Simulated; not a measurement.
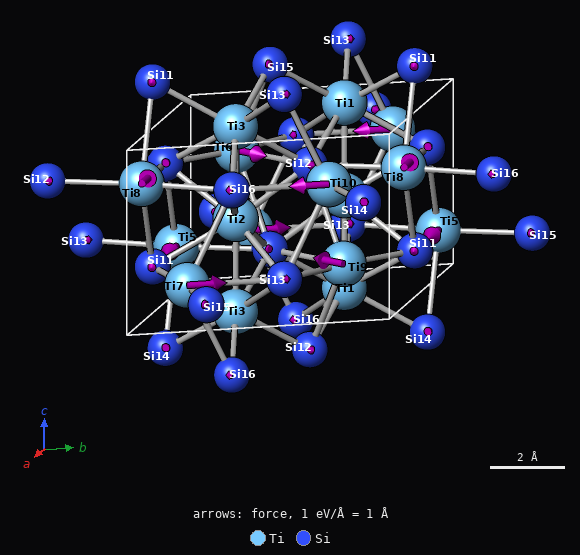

Starting geometry of solid Ti$_{5}$Si$_{3}$ (built on the database_193 type) (coarse preliminary run) with the computed forces as purple arrows. Style: ball-and-stick. Shown: the cell of the calculation, slightly off an axis.

Case: structure reported for this formula (P6_3/mcm, No. 193).

Theory: DFT PBE, scalar-relativistic, plane waves, PAW.

Input file:
```yaml
crystal:
  lattice:
    - [7.4650001562, 0.0, 0.0]
    - [-3.7325000781, 6.4648797745, 0.0]
    - [0.0, 0.0, 5.162]
  atoms:
    - { symbol: Ti, position: [0.3333333333, 0.6666666667, 0.0] }
    - { symbol: Ti, position: [0.6666666667, 0.3333333333, 0.5] }
    - { symbol: Ti, position: [0.6666666667, 0.3333333333, 0.0] }
    - { symbol: Ti, position: [0.3333333333, 0.6666666667, 0.5] }
    - { symbol: Ti, position: [0.23, 0.0, 0.25] }
    - { symbol: Ti, position: [0.23, 0.23, 0.75] }
    - { symbol: Ti, position: [0.0, 0.23, 0.25] }
    - { symbol: Ti, position: [0.77, 0.0, 0.75] }
    - { symbol: Ti, position: [0.77, 0.77, 0.25] }
    - { symbol: Ti, position: [0.0, 0.77, 0.75] }
    - { symbol: Si, position: [0.6, 0.0, 0.25] }
    - { symbol: Si, position: [0.6, 0.6, 0.75] }
    - { symbol: Si, position: [0.0, 0.6, 0.25] }
    - { symbol: Si, position: [0.4, 0.0, 0.75] }
    - { symbol: Si, position: [0.4, 0.4, 0.25] }
    - { symbol: Si, position: [0.0, 0.4, 0.75] }
basis:
  ecutwfc: 420
kpoints:
  mp_grid: { grid: [3, 3, 4] }
hamiltonian:
  xc: pbe
scf:
  occupations: { method: gaussian, width: 0.1 }
  lower_state_search: "off"
output:
  forces: true
  stress: true
  eigenvalues: true
relax:
  adjacent_minimum: "off"
  f_tol: 0.04
  max_steps: 70
  cell: { stress_tol: 0.4 }
```

Run as
```bash
dft run input.yaml --threads 1 --pin off --max-ram 2560MiB --backend cpu --events-out ev --progress --plain --runs-dir out
```

Question: Is this structure relaxed? If not, where do the atoms go?

Answer: It isn't relaxed: the largest force vector, on Ti atoms, is 1.16 eV/Å. The atoms end up moving mostly along the starting forces (cosine between the two patterns 0.97). The largest moves relative to the cell, 0.15 Å, are those of Ti5, Ti6, Ti7, Ti8, Ti9 and Ti10. Ti7 goes along +b. By element the largest moves are Ti 0.15 Å, Si 0.06 Å. The drawn cell changes as follows: a = b 7.465 → 7.470 Å (+0.1 %), c 5.162 → 5.128 Å (−0.7 %); the volume changes by −0.5 %. Some distances before and after: Ti5–Ti7 2.974 → 3.232 Å, Ti10–Si13 2.876 → 2.774 Å, Ti1–Ti10 3.221 → 3.128 Å, Ti10–Si16 2.762 → 2.678 Å. Among the angles between lasting bonds that change: Si13–Ti5–Si15 170.1° → 161.9°, Si14–Ti5–Si14 127.6° → 135.1°, Si11–Ti5–Si13 94.9° → 99.0°. The space group stays P6_3/mcm (No. 193). After 4 accepted moves (5 points after the start) the energy has fallen by 35.7 meV per atom. The largest force component goes from 1.2 to 0.0055 eV/Å. Pressure: −1.48 GPa at the start and 0.09 GPa at the end. The SCF was repeated once at an unchanged geometry on a basis and grid sized afresh for the cell, which shifted the energy by less than 0.05 meV per atom at most. Cost: 2.2 min on 1 thread of Arm Neoverse V1 (shared host), peak memory 0.59 GiB.
